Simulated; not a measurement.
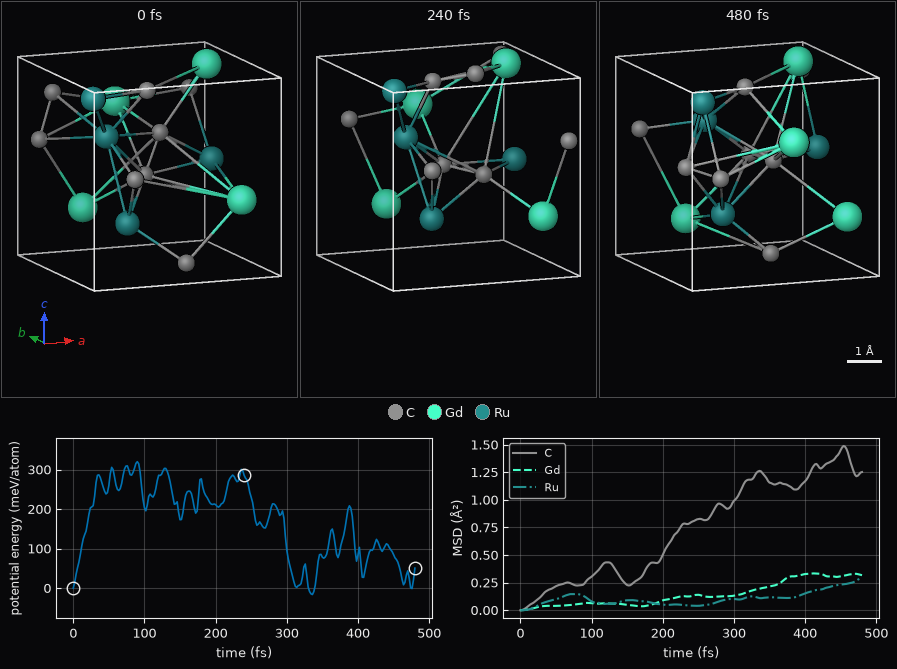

Molecular dynamics of an amorphous cell of composition GdRuC₂ (16 atoms in the cell), 480 fs long. Frames and the history of the run. Style: ball-and-stick. Shown: the simulation cell, slightly off an axis. Atoms that leave the cell re-enter on the other side. Bonds to atoms that aren't drawn are left out.

Level of theory: DFT PBEsol, scalar-relativistic, plane waves, PAW. Settings: plane-wave cutoff 420 eV; k-point mesh 1 × 1 × 1; Gaussian smearing 0.1 eV; spin collinear; Langevin thermostat (NVT); set temperature 2760 K; time step 2 fs; friction 0.04 per fs.

**Describe the run.**

The mean temperature in the second half is 2661 K (standard deviation 521 K). The potential energy in the second half lies on average 105 meV per atom above the first frame. The mean pressure there is 7.3 GPa. In the second half of the run the atoms are, in the root-mean-square, this far from where they began (common drift taken out): C 1.07 Å, Gd 0.48 Å, Ru 0.37 Å. Against the typical shortest distance between atoms in the first frame, about 1.9 Å these are large excursions, but over 480 fs one can't yet tell strong vibration from the start of diffusion. 2 of the 16 free atoms end more than three quarters of that spacing from the start. Bond changes: one C–C bond forms at about 250 fs; one C–C bond breaks at about 276 fs.

Limits of the set-up: the periodic images lie only 6.1 Å apart, so the values are limited by the cell's size.

The run took 5.5 min on 8 threads of Arm Neoverse V2 (shared host), peak memory 0.62 GiB.
